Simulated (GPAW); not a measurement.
# GaN (P6_3mc) in GPAW: further runs, part 2 of 2

GPAW 26.7.0. Earlier steps stand in the parts before.

## (4) Relaxation of cell and atoms, WC

The input, run.py:

```python
from ase.filters import FrechetCellFilter
from ase.io import read, write
from ase.optimize import FIRE
from gpaw import GPAW, PW, setup_paths

setup_paths.insert(0, '.')

atoms = read('GaN.cif')

calc = GPAW(mode=PW(800),
            xc='WC',
            kpts={'size': (7, 7, 4), 'gamma': True},
            occupations={'name': 'fermi-dirac', 'width': 0.05},
            nbands=18,
            convergence={'density': 1e-06, 'energy': 1e-06, 'eigenstates': 1e-10},
            maxiter=150,
            txt='gpaw.txt')
atoms.calc = calc
opt = FIRE(FrechetCellFilter(atoms), trajectory='relax.traj', logfile='-')
done = opt.run(fmax=0.02, steps=60)
calc.write('gs.gpw')
write('result.traj', atoms)
print('Converged:', done)
print('Cell:', atoms.cell.cellpar().round(4))
print('Volume:', round(atoms.get_volume(), 4))
print(atoms.get_scaled_positions().round(5))
```

The input, GaN.cif:

```cif
data_GaN
_cell_length_a 3.18000000
_cell_length_b 3.18000000
_cell_length_c 5.16600000
_cell_angle_alpha 90.00000000
_cell_angle_beta 90.00000000
_cell_angle_gamma 120.00000000
_space_group_name_H-M_alt 'P1'
_space_group_name_Hall 'P 1'
_space_group_IT_number 1
loop_
_space_group_symop_operation_xyz
'x,y,z'
loop_
_atom_site_label
_atom_site_type_symbol
_atom_site_symmetry_multiplicity
_atom_site_Wyckoff_symbol
_atom_site_fract_x
_atom_site_fract_y
_atom_site_fract_z
_atom_site_occupancy
Ga1 Ga 1 a 0.6666666667 0.3333333333 0.5000000000 1
Ga2 Ga 1 a 0.3333333333 0.6666666667 0.0000000000 1
N1 N 1 a 0.6666666667 0.3333333333 0.8750000000 1
N2 N 1 a 0.3333333333 0.6666666667 0.3750000000 1
```

Potentials or basis: PAW data sets generated in the run's folder for this functional, pw.

On the command line:

```
> gpaw-setup -f WC Ga N
> OMP_NUM_THREADS=1 python run.py
```

The run converged. Its results:

```
Free energy                  : -25.9242 eV
Relaxed volume               : 11.78 Å³/atom
Relaxed cell                 : a = 3.222 Å, b = 3.222 Å, c = 5.240 Å, α = 90.00°, β = 90.00°, γ = 120.00°
Space group after relaxing   : P6_3mc (No. 186)
Energy gained by relaxing    : 15.2 meV/atom
Ionic steps                  : 19
Pressure after relaxing      : 0.1 GPa
Largest force after relaxing : 0.018 eV/Å
Band gap on the k mesh       : 1.74 eV, direct
```

Forces on the atoms (eV/Å):
```
Ga   0.000  0.000 -0.018
Ga   0.000  0.000 -0.018
N    0.000  0.000  0.017
N    0.000  0.000  0.017
```

Stress tensor (GPa, compression positive):
```
0.05 0.00 0.00
0.00 0.05 0.00
0.00 0.00 0.25
```

The path:
| step | energy change (eV) | largest force (eV/Å) | pressure (GPa) | volume (Å³) |
| --- | --- | --- | --- | --- |
| 1 | 0.0000 | 0.1748 | 9.11 | 45.24 |
| 2 | -0.0138 | 0.1100 | 7.94 | 45.46 |
| 3 | -0.0338 | 0.0126 | 5.82 | 45.87 |
| 4 | -0.0514 | 0.0719 | 3.11 | 46.44 |
| 5 | -0.0601 | 0.1029 | 0.21 | 47.09 |
| 6 | -0.0590 | 0.0563 | -2.30 | 47.69 |
| 7 | -0.0592 | 0.0524 | -2.24 | 47.67 |
| 8 | -0.0596 | 0.0447 | -2.12 | 47.64 |
| 9 | -0.0599 | 0.0339 | -1.95 | 47.60 |
| 10 | -0.0604 | 0.0207 | -1.72 | 47.54 |
| 11 | -0.0609 | 0.0064 | -1.44 | 47.47 |
| 12 | -0.0612 | 0.0077 | -1.11 | 47.40 |
| 13 | -0.0614 | 0.0191 | -0.75 | 47.31 |
| 14 | -0.0614 | 0.0261 | -0.33 | 47.21 |
| 15 | -0.0609 | 0.0240 | 0.13 | 47.10 |
| 16 | -0.0609 | 0.0233 | 0.13 | 47.10 |
| 17 | -0.0610 | 0.0220 | 0.12 | 47.10 |
| 18 | -0.0610 | 0.0201 | 0.12 | 47.10 |
| 19 | -0.0610 | 0.0175 | 0.12 | 47.11 |

Final structure:
```
Ga N
1.0
     3.22183    0.00000    0.00000
    -1.61092    2.79019    0.00000
     0.00000    0.00000    5.24000
Ga N
2 2
Direct
  0.66667 0.33333 0.49915
  0.33333 0.66667 0.99915
  0.66667 0.33333 0.87584
  0.33333 0.66667 0.37583
```

Levels at points of the mesh, in eV from the valence-band top:
| k point | band 4 | band 5 | band 6 | band 7 | band 8 | band 9 | band 10 | band 11 | band 12 | band 13 |
| --- | --- | --- | --- | --- | --- | --- | --- | --- | --- | --- |
| (0.00, 0.00, 0.00) | -1.00 | -1.00 | -0.03 | 0.00 | 0.00 | 1.74 | 4.05 | 9.00 | 9.68 | 9.68 |
| (0.00, 0.00, 0.50) | -3.89 | -0.52 | -0.52 | -0.52 | -0.52 | 4.08 | 4.08 | 8.30 | 8.30 | 10.20 |

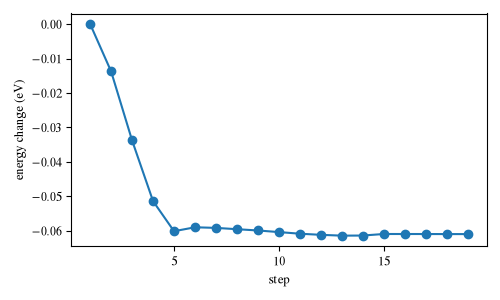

Energy along the run.

Caveat: the data sets keep Ga 3d, Li 1s and Be 1s frozen, and some such compounds lay over 1.5 % in volume off other programs; later steps reuse the first step's grids.

## (5) Relaxation of cell and atoms, SCAN+D4, target pressure -1 GPa, at which the enthalpy is minimised

The input, run.py:

```python
from ase.calculators.mixing import SumCalculator
from ase.filters import FrechetCellFilter
from ase.io import read, write
from ase.optimize import BFGS
from ase.units import GPa
from dftd4.ase import DFTD4
from gpaw import GPAW, PW

atoms = read('GaN.cif')

calc = GPAW(mode=PW(800),
            xc='MGGA_X_SCAN+MGGA_C_SCAN',
            kpts={'size': (7, 7, 4), 'gamma': True},
            occupations={'name': 'fermi-dirac', 'width': 0.05},
            nbands=18,
            convergence={'density': 1e-05, 'energy': 1e-05},
            maxiter=150,
            txt='gpaw.txt')
atoms.calc = SumCalculator([calc, DFTD4(method='scan')])
opt = BFGS(FrechetCellFilter(atoms, scalar_pressure=-1 * GPa), trajectory='relax.traj', logfile='-')
done = opt.run(fmax=0.02, steps=60)
calc.write('gs.gpw')
write('result.traj', atoms)
print('Converged:', done)
print('Cell:', atoms.cell.cellpar().round(4))
print('Volume:', round(atoms.get_volume(), 4))
print(atoms.get_scaled_positions().round(5))
```

The input, GaN.cif:

```cif
data_GaN
_cell_length_a 3.18000000
_cell_length_b 3.18000000
_cell_length_c 5.16600000
_cell_angle_alpha 90.00000000
_cell_angle_beta 90.00000000
_cell_angle_gamma 120.00000000
_space_group_name_H-M_alt 'P6_3mc'
_space_group_name_Hall 'P 6c -2c'
_space_group_IT_number 186
loop_
_space_group_symop_operation_xyz
'x,y,z'
'x-y,x,z+1/2'
'-y,x-y,z'
'-x,-y,z+1/2'
'-x+y,-x,z'
'y,-x+y,z+1/2'
'y,x,z+1/2'
'x,x-y,z'
'x-y,-y,z+1/2'
'-y,-x,z'
'-x,-x+y,z+1/2'
'-x+y,y,z'
loop_
_atom_site_label
_atom_site_type_symbol
_atom_site_symmetry_multiplicity
_atom_site_Wyckoff_symbol
_atom_site_fract_x
_atom_site_fract_y
_atom_site_fract_z
_atom_site_occupancy
Ga1 Ga 2 b 0.6666666667 0.3333333333 0.5000000000 1
N1 N 2 b 0.6666666667 0.3333333333 0.8750000000 1
```

Potentials or basis: GPAW PAW data sets (gpaw-data 1.2.1), pw.

On the command line:

```
> OMP_NUM_THREADS=1 python run.py
```

gpaw.txt:

```text
__  _  _
 | _ |_)|_||  |
 |__||  | ||/\| - 26.7.0

Input parameters:
  mode=PW(ecut=800.0),
  convergence={'density': 1e-05, 'energy': 1e-05},
  kpts=MonkhorstPack(size=(7, 7, 4), gamma=True),
  maxiter=150,
  nbands=18,
  occupations=Occupations(name='fermi-dirac', width=0.05),
  xc=XC(name='MGGA_X_SCAN+MGGA_C_SCAN')

Diagonalizing LCAO Hamiltonian
Converting LCAO to pw mode

           N

           Ga
        N

        Ga

Atoms  # Å, Bohr magnetons
|   | symbol |        x |        y |        z |    initial magnetic moments |
|---|--------|----------|----------|----------|-----------------------------|
| 0 |     Ga | 1.590000 | 0.917987 | 2.583000 | ( 0.0000,  0.0000,  0.0000) |
| 1 |     Ga | 0.000000 | 1.835974 | 0.000000 | ( 0.0000,  0.0000,  0.0000) |
| 2 |      N | 1.590000 | 0.917987 | 4.520250 | ( 0.0000,  0.0000,  0.0000) |
| 3 |      N | 0.000000 | 1.835974 | 1.937250 | ( 0.0000,  0.0000,  0.0000) |

Unit cell  # Å
| periodic |         x |        y |        z |  lengths |     angles |
|----------|-----------|----------|----------|----------|------------|
|      yes |  3.180000 | 0.000000 | 0.000000 | 3.180000 |  90.000000 |
|      yes | -1.590000 | 2.753961 | 0.000000 | 3.180000 |  90.000000 |
|      yes |  0.000000 | 0.000000 | 5.166000 | 5.166000 | 120.000000 |

Number of symmetries: 6
Symmetry operations  # r_c * U_cc + t_c -> r_c
|   | kind |            matrix            |
|---|------|------------------------------|
| 0 |  σ   |  1, 1, 0,  0,-1, 0,  0, 0, 1 |
| 1 |  E   |  1, 0, 0,  0, 1, 0,  0, 0, 1 |
| 2 |  C3  |  0, 1, 0, -1,-1, 0,  0, 0, 1 |
| 3 |  σ   |  0,-1, 0, -1, 0, 0,  0, 0, 1 |
| 4 |  σ   | -1, 0, 0,  1, 1, 0,  0, 0, 1 |
| 5 |  C3  | -1,-1, 0,  1, 0, 0,  0, 0, 1 |
[... 210 lines left out ...]
           Ga
        N

        Ga

Atoms  # Å, Bohr magnetons
|   | symbol |        x |        y |         z |    initial magnetic moments |
|---|--------|----------|----------|-----------|-----------------------------|
| 0 |     Ga | 1.592433 | 0.919392 |  2.585637 | ( 0.0000,  0.0000,  0.0000) |
| 1 |     Ga | 0.000000 | 1.838783 | -0.002733 | ( 0.0000,  0.0000,  0.0000) |
| 2 |      N | 1.592433 | 0.919392 |  4.533187 | ( 0.0000,  0.0000,  0.0000) |
| 3 |      N | 0.000000 | 1.838783 |  1.944162 | ( 0.0000,  0.0000,  0.0000) |

Unit cell  # Å
| periodic |         x |         y |         z |  lengths |     angles |
|----------|-----------|-----------|-----------|----------|------------|
|      yes |  3.184866 | -0.000000 | -0.000000 | 3.184866 |  90.000000 |
|      yes | -1.592433 |  2.758175 |  0.000000 | 3.184866 |  90.000000 |
|      yes | -0.000000 |  0.000000 |  5.176691 | 5.176691 | 120.000000 |
[... 213 lines left out ...]
Forces  # eV/Ang
|        x |        y |        z |
|----------|----------|----------|
| -0.00000 |  0.00000 | -0.07975 |  # Ga   0
|  0.00000 | -0.00000 | -0.08378 |  # Ga   1
| -0.00000 |  0.00000 |  0.14583 |  # N    2
|  0.00000 |  0.00000 |  0.11894 |  # N    3

Diagonalizing LCAO Hamiltonian
Converting LCAO to pw mode

           N

        N  Ga

        Ga

Atoms  # Å, Bohr magnetons
|   | symbol |         x |        y |         z |    initial magnetic moments |
|---|--------|-----------|----------|-----------|-----------------------------|
| 0 |     Ga |  1.601918 | 0.924868 |  2.598176 | ( 0.0000,  0.0000,  0.0000) |
| 1 |     Ga | -0.000000 | 1.849736 | -0.008551 | ( 0.0000,  0.0000,  0.0000) |
| 2 |      N |  1.601918 | 0.924868 |  4.574638 | ( 0.0000,  0.0000,  0.0000) |
| 3 |      N | -0.000000 | 1.849736 |  1.965699 | ( 0.0000,  0.0000,  0.0000) |
[... 2362 lines left out ...]
Forces  # eV/Ang
|        x |        y |        z |
|----------|----------|----------|
|  0.00064 | -0.00037 |  0.01064 |  # Ga   0
| -0.00061 |  0.00035 |  0.01114 |  # Ga   1
| -0.00019 |  0.00011 | -0.01031 |  # N    2
|  0.00022 | -0.00012 | -0.00936 |  # N    3

# Writing to gs.gpw (mode='')
```

What came out:

```
Free energy                                            : -51.8426 eV
Relaxed volume                                         : 11.65 Å³/atom
Relaxed cell                                           : a = 3.213 Å, b = 3.213 Å, c = 5.216 Å, α = 90.00°, β = 90.00°, γ = 120.02°
Space group after relaxing                             : P6_3mc (No. 186)
Energy change on relaxing (the enthalpy is what falls) : -7.2 meV/atom
Ionic steps                                            : 12
Pressure after relaxing                                : -1.0 GPa
Largest force after relaxing                           : 0.011 eV/Å
Band gap on the k mesh                                 : 2.25 eV, direct
Dispersion energy per atom                             : -0.117 eV
```

Forces in eV/Å, atoms in the order of the input:
```
Ga   0.001  0.000  0.010
Ga  -0.001  0.000  0.011
N    0.000  0.000 -0.010
N    0.000  0.000 -0.009
```

Stress tensor (GPa, compression positive):
```
-1.12  0.01  0.00
 0.01 -1.11  0.00
 0.00  0.00 -0.78
```

The path:
```
step  energy change (eV)  largest force (eV/Å)  pressure (GPa)  volume (Å³)
   1              0.0000                0.2502            5.78        45.24
   2             -0.0105                0.1460            4.55        45.47
   3             -0.0262                0.1441            0.30        46.34
   4             -0.0272                0.1165           -0.48        46.50
   5             -0.0277                0.0438           -1.11        46.64
   6             -0.0278                0.0331           -1.10        46.63
   7             -0.0280                0.0530           -1.05        46.62
   8             -0.0282                0.0647           -0.97        46.61
   9             -0.0285                0.0503           -0.92        46.60
  10             -0.0287                0.0212           -0.95        46.60
  11             -0.0287                0.0052           -0.99        46.61
  12             -0.0286                0.0109           -1.00        46.61
```

Final structure:
```cif
data_structure
_symmetry_space_group_name_H-M 'P 1'
_symmetry_Int_Tables_number 1
_cell_length_a 3.2125
_cell_length_b 3.2125
_cell_length_c 5.2163
_cell_angle_alpha 90.000
_cell_angle_beta 90.000
_cell_angle_gamma 120.018
_cell_volume 46.61
loop_
_atom_site_label
_atom_site_type_symbol
_atom_site_fract_x
_atom_site_fract_y
_atom_site_fract_z
_atom_site_occupancy
Ga1 Ga 0.66661 0.33339 0.50226 1
Ga2 Ga 0.33339 0.66661 0.00224 1
N1 N 0.66667 0.33333 0.87967 1
N2 N 0.33333 0.66667 0.37951 1
```

Levels at points of the mesh, in eV from the valence-band top:
```tsv
k point	band 4	band 5	band 6	band 7	band 8	band 9	band 10	band 11	band 12	band 13
(0.00, 0.00, 0.00)	-1.04	-1.04	-0.01	0.00	0.00	2.25	4.67	9.91	10.42	10.42
(0.00, 0.00, 0.50)	-3.95	-0.54	-0.54	-0.54	-0.53	4.67	4.67	9.11	9.12	10.94
```

Caveat: the data sets keep Ga 3d, Li 1s and Be 1s frozen, and some such compounds lay over 1.5 % in volume off other programs; later steps reuse the first step's grids; the PAW data sets were made with another functional, which shifts forces and pressure a little. SCAN opens gaps a little over a GGA but as a rule still falls short of measured ones.

## (6) Single point, PBE

The input, run.py:

```python
from ase import Atoms
from ase.dft.bandgap import bandgap
from ase.io import write
from ase.units import GPa
from gpaw import GPAW, PW

atoms = Atoms(['Ga', 'Ga', 'N', 'N'],
              cell=[[3.18, 0.0, 0.0],
                    [-1.59, 2.753960784, 0.0],
                    [0.0, 0.0, 5.166]],
              scaled_positions=[[0.6666666667, 0.3333333333, 0.5],
                                [0.3333333333, 0.6666666667, 0.0],
                                [0.6666666667, 0.3333333333, 0.875],
                                [0.3333333333, 0.6666666667, 0.375]],
              pbc=True)

calc = GPAW(mode=PW(600),
            xc='PBE',
            kpts={'size': (8, 8, 4), 'gamma': True},
            occupations={'name': 'fermi-dirac', 'width': 0.05},
            nbands=18,
            maxiter=120,
            txt='gpaw.txt')
atoms.calc = calc
energy = atoms.get_potential_energy()
forces = atoms.get_forces()
stress = atoms.get_stress()
calc.write('gs.gpw')
write('result.traj', atoms)
print(f'Energy: {energy:.6f} eV')
print('Forces (eV/A):')
print(forces.round(4))
print('Stress (GPa):', (stress / GPa).round(3))
print('Fermi level:', round(calc.get_fermi_level(), 4), 'eV')
print(f'Gap: {bandgap(calc)[0]:.4f} eV, direct: {bandgap(calc, direct=True)[0]:.4f} eV')
```

Potentials or basis: GPAW PAW data sets (gpaw-data 1.2.1), pw.

On the command line:

```
> OMP_NUM_THREADS=1 python run.py
```

The run converged. Its results:

| Property | Result |
| --- | --- |
| Free energy | -23.8198 eV |
| Pressure | 9.7 GPa |
| Largest force | 0.181 eV/Å |
| Band gap on the k mesh | 2.05 eV, direct |

Forces in eV/Å, atoms in the order of the input:
```
Ga   0.000  0.000 -0.181
Ga   0.000  0.000 -0.181
N    0.000  0.000  0.176
N    0.000  0.000  0.177
```

Stress tensor (GPa, compression positive):
```
 8.97  0.00  0.00
 0.00  8.97  0.00
 0.00  0.00 11.21
```

Levels at points of the mesh, in eV from the valence-band top:
| k point | band 5 | band 6 | band 7 | band 8 | band 9 | band 10 | band 11 | band 12 |
| --- | --- | --- | --- | --- | --- | --- | --- | --- |
| (0.00, 0.00, 0.00) | -1.06 | -0.07 | 0.00 | 0.00 | 2.05 | 4.39 | 9.36 | 10.00 |
| (0.00, 0.00, 0.50) | -0.55 | -0.55 | -0.55 | -0.55 | 4.38 | 4.38 | 8.64 | 8.64 |
| (0.50, 0.50, 0.00) | -4.26 | -2.74 | -2.29 | -0.98 | 5.14 | 5.70 | 6.16 | 8.80 |
| (0.50, 0.50, 0.50) | -1.95 | -1.95 | -1.92 | -1.92 | 4.49 | 4.49 | 7.93 | 7.93 |

Caveat: the cutoff is short for stress and forces, so pressures can be off by a GPa or more; the data sets keep Ga 3d, Li 1s and Be 1s frozen, and some such compounds lay over 1.5 % in volume off other programs.

## (7) Summary

| task | level | potentials or basis | cell | k mesh | cutoff (eV) | maxiter | optimizer | fmax | max steps | target pressure | gap on the mesh (eV) | pressure (GPa) | V0 (Å³/atom) | largest force (eV/Å) |
| --- | --- | --- | --- | --- | --- | --- | --- | --- | --- | --- | --- | --- | --- | --- |
| relaxation of cell and atoms | SOGGA | PAW data sets generated in the run's folder for this functional, pw | relaxed to 1 GPa | 7 × 7 × 4 | 800 | 150 | FIRE | 0.02 eV/Å | 40 | 1 GPa | 1.80 | 1.1 | - | - |
| relaxation of cell and atoms | revTPSS+D4 | GPAW PAW data sets (gpaw-data 1.2.1), pw | relaxed | 7 × 7 × 4 | 800 | 150 | BFGS | 0.02 eV/Å | 60 | - | 1.71 | 0.0 | 11.63 | - |
| relaxation of cell and atoms | WC | PAW data sets generated in the run's folder for this functional, pw | relaxed | 7 × 7 × 4 | 800 | 150 | FIRE | 0.02 eV/Å | 60 | - | 1.74 | 0.1 | 11.78 | 0.02 |
| relaxation of cell and atoms | SCAN+D4 | GPAW PAW data sets (gpaw-data 1.2.1), pw | relaxed to -1 GPa | 7 × 7 × 4 | 800 | 150 | BFGS | 0.02 eV/Å | 60 | -1 GPa | 2.25 | -1.0 | - | 0.01 |
| single point | PBE | GPAW PAW data sets (gpaw-data 1.2.1), pw | as given | 8 × 8 × 4 | 600 | 120 | - | - | - | - | 2.05 | 9.7 | - | 0.18 |

Alike in all rows: no spin polarisation; smearing fermi-dirac 0.05 eV.

Caveats: the data sets keep Ga 3d, Li 1s and Be 1s frozen, and some such compounds lay over 1.5 % in volume off other programs; later steps reuse the first step's grids (some runs); the PAW data sets were made with another functional, which shifts forces and pressure a little (some runs); the cutoff is short for stress and forces, so pressures can be off by a GPa or more (some runs).

Total energies depend on the potentials used, so only differences within one code and one set of settings carry meaning.

## (8) Comparison with measurements

Step 6. A measured gap of GaN is 3.503 eV (direct; quoted in “Studying electronic properties in GaN without electrical contacts using γ-γ vs e−-γ Perturbed Angular Correlations”, 2019, pmc:6823545); the calculated 2.05 eV misses it by -1.45 eV. Spin-orbit coupling on Ga is left out. The value is that of PBE, without temperature or zero-point motion. Semilocal functionals fall short of measured gaps as a rule.
